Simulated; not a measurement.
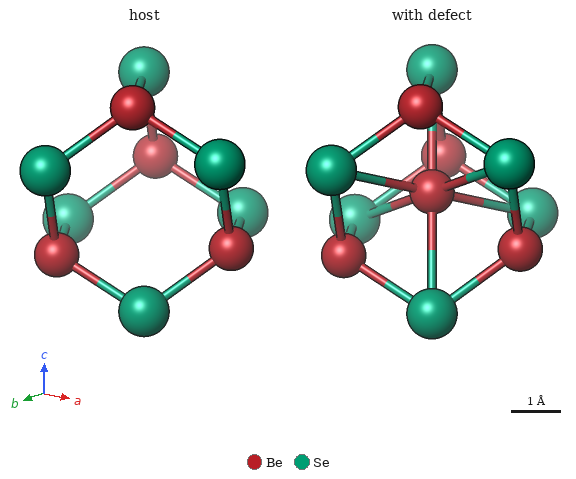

Left: perfect BeSe. Right: the same region with one point defect, after relaxing the atoms in a supercell of 32 sites. Style: ball-and-stick. Shown: the atoms within 3.8 Å of one point, from a free direction.

These are results of an electronic-structure code, DFT PBEsol, scalar-relativistic, plane waves, PAW, not measurements. Set-up: plane-wave cutoff 420 eV; k-point mesh 2 × 2 × 2; occupations gaussian; smearing width 0.01 eV; mesh shifted by (0.5, 0.5, 0.5); no spin polarisation. The cell is small and the k-mesh coarse, so the numbers are rough. The axes drawn are those of the host's conventional cell.

**What kind of defect was made?**

An extra beryllium atom is put between the host's atoms (an interstitial).

The charge state of the cell is 0.

**How does the lattice respond?**

The Be atom starts with 4 Be at 2.22 Å, 6 Se at 2.56 Å around its place and ends with 4 Be at 2.25 Å, 6 Se at 2.61 Å. Of the host's atoms, a selenium atom moves furthest from its site, by 0.05 Å. Relaxing the atoms from the host's sites lowers the energy by 0.10 eV. At a tolerance of 0.02 Å the relaxed supercell has space group I-43m.

Wall times, where recorded: PBEsol single point (32 atoms), 10 s on 4 threads of Arm Neoverse V1; PBEsol relaxation (33 atoms), 27 s on 4 threads of Arm Neoverse V2. Each time covers all that its run computed. The machines were shared with other jobs. The program was a development build.
